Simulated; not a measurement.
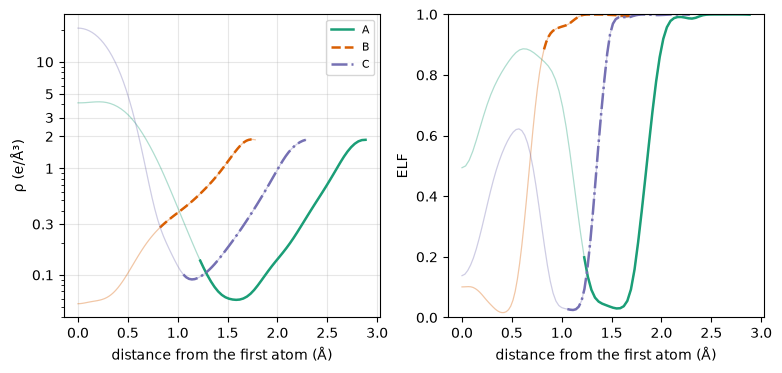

The picture shows: K2NaAlH6. Valence pseudo-density and ELF along straight lines between neighbouring atoms. Thin, pale parts lie inside the atomic spheres.

Space group Fm-3m; a structure from a database of computed crystals, not necessarily the ambient phase.

All numbers below come from DFT PBE, scalar-relativistic, plane waves, PAW.

The density is the valence pseudo-density of a PAW calculation; it isn't the true density close to the nuclei.

Q: Which curve belongs to which contact (Al–H, K–H and Na–H)? The first atom named is at distance zero.

A: Curve A: K–H (2.88 Å): ρ at the midpoint is about 0.06 e/Å³; the ELF climbs to about 1 towards the hydrogen (an ionic contact to a hydride ion). Curve B: Al–H (1.78 Å): the density is about 0.32 e/Å³ at the midpoint; the ELF climbs to about 1 towards the hydrogen. Curve C: Na–H (2.28 Å): ρ is about 0.09 e/Å³ halfway; the ELF climbs to about 1 towards the hydrogen; an ionic contact to a hydride ion.

The PBE cell relaxation behind this (10 atoms in its input) took 5.8 s on 4 threads of Arm Neoverse V1, with a peak memory of 0.46 GiB. Command: `dft run input.yaml --threads 4 --pin off --max-ram 10240MiB --backend cpu --events-out ev --progress --plain --runs-dir out`. The host was shared with other jobs. The program was a development build.
